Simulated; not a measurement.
TiH8N2F6: molecular dynamics (part 1 of 2)

- system: TiH8N2F6 (17 atoms in the cell)
- method: DFT PBE, scalar-relativistic, plane waves, PAW, no spin polarisation

The structure derives from an entry of the Crystallography Open Database. It belongs to a series of runs on one base structure; here: dynamics from the start.

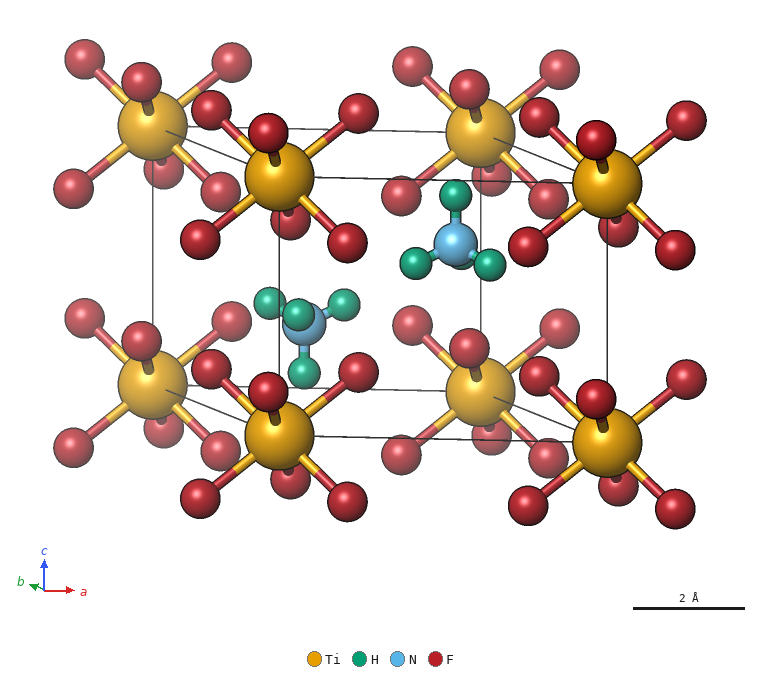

*The input geometry (ball-and-stick view of the cell of the calculation, seen slightly off an axis).*

Near neighbours in the crystal (not all of them lie inside the picture): Ti has 6 F at 1.88 Å; H has 1 N at 0.83 to 0.90 Å; N has 4 H at 0.83 to 0.90 Å; F has 1 Ti at 1.88 Å.

Input:
```yaml
crystal:
  lattice:
    - [5.9792, 0.0, 0.0]
    - [-2.9896, 5.178139, 0.0]
    - [0.0, 0.0, 4.74902]
  atoms:
    - { symbol: Ti, position: [0.0, 0.0, 0.0] }
    - { symbol: H, position: [0.6666667, 0.3333333, 0.88] }
    - { symbol: H, position: [0.3333333, 0.6666667, 0.12] }
    - { symbol: H, position: [0.742, 0.484, 0.628] }
    - { symbol: H, position: [0.516, 0.258, 0.628] }
    - { symbol: H, position: [0.742, 0.258, 0.628] }
    - { symbol: H, position: [0.484, 0.742, 0.372] }
    - { symbol: H, position: [0.258, 0.516, 0.372] }
    - { symbol: H, position: [0.258, 0.742, 0.372] }
    - { symbol: "N", position: [0.6666667, 0.3333333, 0.6906] }
    - { symbol: "N", position: [0.3333333, 0.6666667, 0.3094] }
    - { symbol: F, position: [0.2992, 0.1496, 0.2227] }
    - { symbol: F, position: [0.8504, 0.1496, 0.2227] }
    - { symbol: F, position: [0.8504, 0.7008, 0.2227] }
    - { symbol: F, position: [0.1496, 0.2992, 0.7773] }
    - { symbol: F, position: [0.1496, 0.8504, 0.7773] }
    - { symbol: F, position: [0.7008, 0.8504, 0.7773] }
basis:
  ecutwfc: 420.0
kpoints:
  mp_grid: { grid: [2, 2, 2] }
hamiltonian:
  xc: pbe
scf:
  occupations: { method: fermi_dirac, width: 0.05 }
  lower_state_search: "off"
md:
  timestep: 0.5
  n_steps: 210
  ensemble: nve
  temperature: 1000.0
  initial_velocities: maxwell_boltzmann
  seed: 282481
```

Hardware: 1 thread of Arm Neoverse V1, 24 GiB of memory available, shared host.

Run as:
```bash
dft run input.yaml --threads 1 --pin off --max-ram 3072MiB --backend cpu --events-out ev --progress --plain --runs-dir out
```

What the program printed:
```
Warning: md: disabling space-group detection — thermal motion breaks the input geometry's symmetry, so no spatial operation reduces the k-mesh or symmetrises the density; time reversal is kept, so that k and −k are solved as one point where they differ and the mesh holds both, and exact exchange and, on two spinor components, a DFT+U term hold to it where the run has them: on two components no moment then forms, and a state that bears one, which a typed moment (crystal.atoms[].spin; refused beside efield: under a hybrid functional) reaches, can lie lower, under hf by electronvolts; crystal.symmetry.detect: false (a key that needs symmetry detection or time reversal refuses this as the deck is read) with time_reversal: false beside it drops time reversal too
Engine: dft, aarch64-unknown-linux-gnu
Pseudopotentials: kind: paw
Pseudopotential: Ti, paw, valence charge 12, recommended cutoff 420 eV (normal), Ti.paw
Pseudopotential: H, paw, valence charge 1, recommended cutoff 420 eV (normal), H.paw
Pseudopotential: N, paw, valence charge 5, recommended cutoff 420 eV (normal), N.paw
Pseudopotential: F, paw, valence charge 7, recommended cutoff 420 eV (normal), F.paw
Functional definition: PBE
  parameter kappa = 0.804
  parameter beta = 0.06672455060314922
  exchange = pbe_x(kappa = kappa, mu = beta*pi^2/3)
  correlation = pbe_c(beta = beta)
Crystal: 17 atoms, lattice volume = 147.035 Å³
Basis set: ecut = 420 eV, 2871 PW (Γ), exchange–correlation on 80×80×64 points (8 copies of the dense FFT grid, shifted against one another)
Bands: 53, of which v1, the nominal top of the filled ones, is band 36 counted from 1 (35 counted from 0)
Symmetry: 1 space group operations
k-points: 8
Non-local potential: Ti, projectors of the file, l = 0: 3, l = 1: 2, l = 2: 3, l = 3: 1
Non-local potential: H, projectors of the file, l = 0: 2, l = 1: 1
Non-local potential: N, projectors of the file, l = 0: 2, l = 1: 2, l = 2: 1
Non-local potential: F, projectors of the file, l = 0: 2, l = 1: 2, l = 2: 1
PAW form: soft (Blöchl's): semilocal exchange-correlation on the pseudo side does not see the compensation charge
PAW one-centre angular grid: Ti, 590 points (default); XC on 64 Gauss nodes
PAW one-centre angular grid: H, 110 points (default); XC on 64 Gauss nodes
PAW one-centre angular grid: N, 110 points (default); XC on 64 Gauss nodes
PAW one-centre angular grid: F, 110 points (default); XC on 64 Gauss nodes
Initial density: superposition of atomic densities (neutral atoms: chi_scale 0, normalization atom), corrected by the library's trained network
Initial wavefunctions: pseudopotential atomic-orbital guess
Functional: x = pbe(κ = 0.804, μ = 0.2195149727645171), c = pbe(β = 0.06672455060314922)
SCF iter   1: F=—  HF=-8248.638037 eV  |F-HF|=—  |Δ(HF+E_count)|=         —  Δρ=5.39e-3  dr2=2.53e-2  ethr=1.77e-3  ⟨swp⟩=6.0  Hψ=1857  notcnv=0  defer=24
preconditioner: auto → Resta (q_TF=auto, 2.422 Å⁻¹)  ε∞=2.9  [insulator: Δε(μ)=5.011 eV  Ē_g=17.665 eV  σ=0.050 eV  W_gap=1.00  n_scr=26 (ndim 8)  ℏωp=24.5 eV  f_vac=0.129  D(μ)=0.00/eV (n_scr^D=0)  ε∞_Penn≈2.9]
SCF iter   2: F=—  HF=-8248.621265 eV  |F-HF|=—  |Δ(HF+E_count)|=   1.68e-2  Δρ=2.06e-3  dr2=3.85e-3  ethr=3.51e-5  ⟨swp⟩=2.0  Hψ=764  notcnv=0  defer=87
SCF iter   3: F=—  HF=-8248.619086 eV  |F-HF|=—  |Δ(HF+E_count)|=   2.18e-3  Δρ=8.34e-4  dr2=9.46e-4  ethr=5.34e-6  ⟨swp⟩=2.0  Hψ=540  notcnv=0  defer=87
SCF iter   4: F=—  HF=-8248.619215 eV  |F-HF|=—  |Δ(HF+E_count)|=   1.29e-4  Δρ=6.08e-4  dr2=4.74e-4  ethr=1.31e-6  ⟨swp⟩=2.0  Hψ=611  notcnv=0  defer=87
SCF iter   5: F=—  HF=-8248.619235 eV  |F-HF|=—  |Δ(HF+E_count)|=   1.99e-5  Δρ=1.19e-4  dr2=1.86e-5  ethr=6.59e-7  ⟨swp⟩=3.0  Hψ=669  notcnv=0  defer=87
SCF iter   6: F=—  HF=-8248.619420 eV  |F-HF|=—  |Δ(HF+E_count)|=   1.85e-4  Δρ=2.34e-5  dr2=7.18e-7  ethr=2.59e-8  ⟨swp⟩=2.0  Hψ=501  notcnv=0  defer=87
SCF iter   7: F=—  HF=-8248.619418 eV  |F-HF|=—  |Δ(HF+E_count)|=   1.52e-6  Δρ=1.03e-5  dr2=1.01e-7  ethr=9.97e-10  ⟨swp⟩=2.0  Hψ=582  notcnv=0  defer=87
SCF iter   8: F=—  HF=-8248.619418 eV  |F-HF|=—  |Δ(HF+E_count)|=   2.82e-8  Δρ=5.53e-6  dr2=2.98e-8  ethr=2.36e-11  ⟨swp⟩=5.1  Hψ=1417  notcnv=0
SCF iter   9: F=-8248.619418 eV  HF=-8248.619418 eV  |F-HF|=1.43e-9  |Δ(HF+E_count)|=   3.87e-9  Δρ=1.07e-6  dr2=1.65e-9  ethr=2.36e-11  ⟨swp⟩=4.5  Hψ=1198  notcnv=0
SCF 1 converged in 9 iterations: F = -8248.619418 eV  dr2 = 1.65e-9
  greatest PAW one-centre occupation: 0.999 electrons in one spin orbital (limit 2), on the Ti atom at site 0 (counted from 0), in its partial waves of l = 0
md step     0: t =     0.00 fs  T =  1000.0 K  F+E_penalty+E_count = -8248.61941847 eV  E_kin = 2.068160 eV  conserved = -8246.55125849 eV  (9 SCF iters)
Initial density: handed on by an earlier stage of this run
Initial wavefunctions: those handed on with the density
iter 1 solved again at ethr=1.75e-4 eV; its pass at ethr=3.10e-3 eV (dr2=1.26e-1 eV) is discarded
SCF iter   1: F=—  HF=-8250.726283 eV  |F-HF|=—  |Δ(HF+E_count)|=         —  Δρ=1.25e-2  dr2=1.33e-1  ethr=1.75e-4  ⟨swp⟩=3.8  Hψ=1798  notcnv=0  defer=2
preconditioner: auto → Resta (q_TF=auto, 2.422 Å⁻¹)  ε∞=3.0  [insulator: Δε(μ)=5.038 eV  Ē_g=17.522 eV  σ=0.050 eV  W_gap=1.00  n_scr=26 (ndim 8)  ℏωp=24.5 eV  f_vac=0.133  D(μ)=0.00/eV (n_scr^D=0)  ε∞_Penn≈3.0]
SCF iter   2: F=—  HF=-8250.689379 eV  |F-HF|=—  |Δ(HF+E_count)|=   3.69e-2  Δρ=4.00e-3  dr2=8.61e-3  ethr=1.75e-4  ⟨swp⟩=2.9  Hψ=809  notcnv=0  defer=12
SCF iter   3: F=—  HF=-8250.689079 eV  |F-HF|=—  |Δ(HF+E_count)|=   3.00e-4  Δρ=1.24e-3  dr2=6.33e-4  ethr=1.20e-5  ⟨swp⟩=2.0  Hψ=528  notcnv=0  defer=12
SCF iter   4: F=—  HF=-8250.689246 eV  |F-HF|=—  |Δ(HF+E_count)|=   1.68e-4  Δρ=2.94e-4  dr2=1.05e-4  ethr=8.79e-7  ⟨swp⟩=2.8  Hψ=549  notcnv=0  defer=12
SCF iter   5: F=—  HF=-8250.689230 eV  |F-HF|=—  |Δ(HF+E_count)|=   1.67e-5  Δρ=9.46e-5  dr2=1.23e-5  ethr=1.46e-7  ⟨swp⟩=2.1  Hψ=518  notcnv=0  defer=12
SCF iter   6: F=—  HF=-8250.689436 eV  |F-HF|=—  |Δ(HF+E_count)|=   2.06e-4  Δρ=4.32e-5  dr2=2.53e-6  ethr=1.71e-8  ⟨swp⟩=2.6  Hψ=635  notcnv=0  defer=12
SCF iter   7: F=—  HF=-8250.689436 eV  |F-HF|=—  |Δ(HF+E_count)|=   2.71e-7  Δρ=1.70e-5  dr2=3.15e-7  ethr=3.51e-9  ⟨swp⟩=2.0  Hψ=478  notcnv=0  defer=12
SCF iter   8: F=—  HF=-8250.689437 eV  |F-HF|=—  |Δ(HF+E_count)|=   1.27e-7  Δρ=3.60e-6  dr2=2.01e-8  ethr=4.38e-10  ⟨swp⟩=2.0  Hψ=521  notcnv=0  defer=12
SCF iter   9: F=-8250.689437 eV  HF=-8250.689437 eV  |F-HF|=5.60e-10  |Δ(HF+E_count)|=   1.62e-8  Δρ=1.17e-6  dr2=1.66e-9  ethr=2.36e-11  ⟨swp⟩=4.5  Hψ=1228  notcnv=0
SCF 2 converged in 9 iterations: F = -8250.689437 eV  dr2 = 1.66e-9
md step     1: t =     0.50 fs  T =  1933.2 K  F+E_penalty+E_count = -8250.68943661 eV  E_kin = 3.998192 eV  conserved = -8246.69124492 eV  (9 SCF iters)
[... from here on the SCF iterations and repeated set-up lines of each step are left out, up to the last step ...]
md step     2: t =     1.00 fs  T =  3442.0 K  F+E_penalty+E_count = -8253.95386199 eV  E_kin = 7.118644 eV  conserved = -8246.83521804 eV  (9 SCF iters)
md step     3: t =     1.50 fs  T =  4461.3 K  F+E_penalty+E_count = -8256.08141620 eV  E_kin = 9.226616 eV  conserved = -8246.85480066 eV  (9 SCF iters)
md step     4: t =     2.00 fs  T =  4644.0 K  F+E_penalty+E_count = -8256.41009613 eV  E_kin = 9.604613 eV  conserved = -8246.80548279 eV  (9 SCF iters)
md step     5: t =     2.50 fs  T =  4189.8 K  F+E_penalty+E_count = -8255.41641972 eV  E_kin = 8.665172 eV  conserved = -8246.75124786 eV  (8 SCF iters)
md step     6: t =     3.00 fs  T =  3421.9 K  F+E_penalty+E_count = -8253.79115081 eV  E_kin = 7.076983 eV  conserved = -8246.71416762 eV  (6 SCF iters)
md step     7: t =     3.50 fs  T =  2589.3 K  F+E_penalty+E_count = -8252.04846378 eV  E_kin = 5.355049 eV  conserved = -8246.69341512 eV  (6 SCF iters)
md step     8: t =     4.00 fs  T =  1840.9 K  F+E_penalty+E_count = -8250.49039194 eV  E_kin = 3.807289 eV  conserved = -8246.68310248 eV  (6 SCF iters)
md step     9: t =     4.50 fs  T =  1254.3 K  F+E_penalty+E_count = -8249.27258843 eV  E_kin = 2.594082 eV  conserved = -8246.67850644 eV  (5 SCF iters)
md step    10: t =     5.00 fs  T =   865.6 K  F+E_penalty+E_count = -8248.46691881 eV  E_kin = 1.790126 eV  conserved = -8246.67679312 eV  (9 SCF iters)
md step    11: t =     5.50 fs  T =   688.9 K  F+E_penalty+E_count = -8248.10127885 eV  E_kin = 1.424760 eV  conserved = -8246.67651861 eV  (4 SCF iters)
md step    12: t =     6.00 fs  T =   726.9 K  F+E_penalty+E_count = -8248.18051365 eV  E_kin = 1.503346 eV  conserved = -8246.67716810 eV  (4 SCF iters)
md step    13: t =     6.50 fs  T =   974.4 K  F+E_penalty+E_count = -8248.69407597 eV  E_kin = 2.015148 eV  conserved = -8246.67892762 eV  (5 SCF iters)
md step    14: t =     7.00 fs  T =  1417.1 K  F+E_penalty+E_count = -8249.61349661 eV  E_kin = 2.930837 eV  conserved = -8246.68265955 eV  (5 SCF iters)
md step    15: t =     7.50 fs  T =  2026.1 K  F+E_penalty+E_count = -8250.88032132 eV  E_kin = 4.190348 eV  conserved = -8246.68997291 eV  (5 SCF iters)
md step    16: t =     8.00 fs  T =  2746.9 K  F+E_penalty+E_count = -8252.38421371 eV  E_kin = 5.680991 eV  conserved = -8246.70322286 eV  (5 SCF iters)
md step    17: t =     8.50 fs  T =  3484.9 K  F+E_penalty+E_count = -8253.93265502 eV  E_kin = 7.207432 eV  conserved = -8246.72522320 eV  (5 SCF iters)
md step    18: t =     9.00 fs  T =  4090.8 K  F+E_penalty+E_count = -8255.21874282 eV  E_kin = 8.460343 eV  conserved = -8246.75839973 eV  (6 SCF iters)
md step    19: t =     9.50 fs  T =  4352.8 K  F+E_penalty+E_count = -8255.80393824 eV  E_kin = 9.002252 eV  conserved = -8246.80168619 eV  (6 SCF iters)
md step    20: t =    10.00 fs  T =  4028.7 K  F+E_penalty+E_count = -8255.17076036 eV  E_kin = 8.331899 eV  conserved = -8246.83886125 eV  (9 SCF iters)
md step    21: t =    10.50 fs  T =  3000.3 K  F+E_penalty+E_count = -8253.02200001 eV  E_kin = 6.205058 eV  conserved = -8246.81694231 eV  (6 SCF iters)
md step    22: t =    11.00 fs  T =  1631.4 K  F+E_penalty+E_count = -8250.05556211 eV  E_kin = 3.373903 eV  conserved = -8246.68165936 eV  (7 SCF iters)
md step    23: t =    11.50 fs  T =   921.2 K  F+E_penalty+E_count = -8248.46487092 eV  E_kin = 1.905232 eV  conserved = -8246.55963843 eV  (7 SCF iters)
md step    24: t =    12.00 fs  T =  1591.7 K  F+E_penalty+E_count = -8249.94931774 eV  E_kin = 3.291875 eV  conserved = -8246.65744239 eV  (7 SCF iters)
md step    25: t =    12.50 fs  T =  3048.5 K  F+E_penalty+E_count = -8253.12803615 eV  E_kin = 6.304713 eV  conserved = -8246.82332343 eV  (7 SCF iters)
md step    26: t =    13.00 fs  T =  4146.2 K  F+E_penalty+E_count = -8255.43728882 eV  E_kin = 8.575022 eV  conserved = -8246.86226633 eV  (8 SCF iters)
md step    27: t =    13.50 fs  T =  4398.6 K  F+E_penalty+E_count = -8255.90954022 eV  E_kin = 9.096928 eV  conserved = -8246.81261235 eV  (8 SCF iters)
md step    28: t =    14.00 fs  T =  3977.8 K  F+E_penalty+E_count = -8254.97982827 eV  E_kin = 8.226646 eV  conserved = -8246.75318196 eV  (7 SCF iters)
md step    29: t =    14.50 fs  T =  3229.8 K  F+E_penalty+E_count = -8253.39303022 eV  E_kin = 6.679841 eV  conserved = -8246.71318905 eV  (6 SCF iters)
md step    30: t =    15.00 fs  T =  2421.0 K  F+E_penalty+E_count = -8251.69889973 eV  E_kin = 5.006973 eV  conserved = -8246.69192638 eV  (9 SCF iters)
md step    31: t =    15.50 fs  T =  1702.9 K  F+E_penalty+E_count = -8250.20404505 eV  E_kin = 3.521781 eV  conserved = -8246.68226381 eV  (7 SCF iters)
md step    32: t =    16.00 fs  T =  1147.5 K  F+E_penalty+E_count = -8249.05196916 eV  E_kin = 2.373183 eV  conserved = -8246.67878639 eV  (6 SCF iters)
md step    33: t =    16.50 fs  T =   781.8 K  F+E_penalty+E_count = -8248.29543446 eV  E_kin = 1.616982 eV  conserved = -8246.67845259 eV  (6 SCF iters)
md step    34: t =    17.00 fs  T =   609.1 K  F+E_penalty+E_count = -8247.93960213 eV  E_kin = 1.259784 eV  conserved = -8246.67981764 eV  (5 SCF iters)
md step    35: t =    17.50 fs  T =   619.4 K  F+E_penalty+E_count = -8247.96336334 eV  E_kin = 1.280998 eV  conserved = -8246.68236526 eV  (6 SCF iters)
md step    36: t =    18.00 fs  T =   793.8 K  F+E_penalty+E_count = -8248.32774258 eV  E_kin = 1.641746 eV  conserved = -8246.68599650 eV  (6 SCF iters)
md step    37: t =    18.50 fs  T =  1106.5 K  F+E_penalty+E_count = -8248.97895876 eV  E_kin = 2.288475 eV  conserved = -8246.69048361 eV  (5 SCF iters)
md step    38: t =    19.00 fs  T =  1527.6 K  F+E_penalty+E_count = -8249.85430635 eV  E_kin = 3.159368 eV  conserved = -8246.69493807 eV  (5 SCF iters)
md step    39: t =    19.50 fs  T =  2030.4 K  F+E_penalty+E_count = -8250.89740008 eV  E_kin = 4.199133 eV  conserved = -8246.69826707 eV  (6 SCF iters)
md step    40: t =    20.00 fs  T =  2596.7 K  F+E_penalty+E_count = -8252.07279751 eV  E_kin = 5.370348 eV  conserved = -8246.70244973 eV  (10 SCF iters)
md step    41: t =    20.50 fs  T =  3198.2 K  F+E_penalty+E_count = -8253.33176300 eV  E_kin = 6.614422 eV  conserved = -8246.71734131 eV  (6 SCF iters)
md step    42: t =    21.00 fs  T =  3730.6 K  F+E_penalty+E_count = -8254.47239997 eV  E_kin = 7.715510 eV  conserved = -8246.75689029 eV  (6 SCF iters)
md step    43: t =    21.50 fs  T =  3942.9 K  F+E_penalty+E_count = -8254.97169142 eV  E_kin = 8.154485 eV  conserved = -8246.81720680 eV  (6 SCF iters)
md step    44: t =    22.00 fs  T =  3511.0 K  F+E_penalty+E_count = -8254.11033416 eV  E_kin = 7.261320 eV  conserved = -8246.84901463 eV  (8 SCF iters)
md step    45: t =    22.50 fs  T =  2401.2 K  F+E_penalty+E_count = -8251.73890780 eV  E_kin = 4.966085 eV  conserved = -8246.77282238 eV  (7 SCF iters)
md step    46: t =    23.00 fs  T =  1282.0 K  F+E_penalty+E_count = -8249.27650992 eV  E_kin = 2.651315 eV  conserved = -8246.62519515 eV  (8 SCF iters)
md step    47: t =    23.50 fs  T =  1111.2 K  F+E_penalty+E_count = -8248.91314333 eV  E_kin = 2.298186 eV  conserved = -8246.61495725 eV  (8 SCF iters)
md step    48: t =    24.00 fs  T =  1987.6 K  F+E_penalty+E_count = -8250.84861257 eV  E_kin = 4.110572 eV  conserved = -8246.73804073 eV  (7 SCF iters)
md step    49: t =    24.50 fs  T =  3115.1 K  F+E_penalty+E_count = -8253.26226417 eV  E_kin = 6.442493 eV  conserved = -8246.81977081 eV  (7 SCF iters)
md step    50: t =    25.00 fs  T =  3789.7 K  F+E_penalty+E_count = -8254.65943962 eV  E_kin = 7.837662 eV  conserved = -8246.82177804 eV  (10 SCF iters)
md step    51: t =    25.50 fs  T =  3829.7 K  F+E_penalty+E_count = -8254.70051317 eV  E_kin = 7.920385 eV  conserved = -8246.78012835 eV  (8 SCF iters)
md step    52: t =    26.00 fs  T =  3408.2 K  F+E_penalty+E_count = -8253.78433485 eV  E_kin = 7.048695 eV  conserved = -8246.73564001 eV  (7 SCF iters)
md step    53: t =    26.50 fs  T =  2782.1 K  F+E_penalty+E_count = -8252.45992166 eV  E_kin = 5.753779 eV  conserved = -8246.70614219 eV  (7 SCF iters)
md step    54: t =    27.00 fs  T =  2142.7 K  F+E_penalty+E_count = -8251.12277381 eV  E_kin = 4.431402 eV  conserved = -8246.69137136 eV  (7 SCF iters)
md step    55: t =    27.50 fs  T =  1592.2 K  F+E_penalty+E_count = -8249.97900835 eV  E_kin = 3.292937 eV  conserved = -8246.68607122 eV  (7 SCF iters)
md step    56: t =    28.00 fs  T =  1169.2 K  F+E_penalty+E_count = -8249.10378969 eV  E_kin = 2.418006 eV  conserved = -8246.68578388 eV  (5 SCF iters)
md step    57: t =    28.50 fs  T =   877.0 K  F+E_penalty+E_count = -8248.50119307 eV  E_kin = 1.813728 eV  conserved = -8246.68746465 eV  (5 SCF iters)
md step    58: t =    29.00 fs  T =   705.8 K  F+E_penalty+E_count = -8248.14845281 eV  E_kin = 1.459695 eV  conserved = -8246.68875745 eV  (6 SCF iters)
md step    59: t =    29.50 fs  T =   649.5 K  F+E_penalty+E_count = -8248.03112815 eV  E_kin = 1.343348 eV  conserved = -8246.68778049 eV  (5 SCF iters)
```

Cost: the PBE dynamics run behind this (17 atoms in its input) took 9.6 min of wall time on one thread of Arm Neoverse V1. The machine was shared, so the time is rough. The program was a development build.
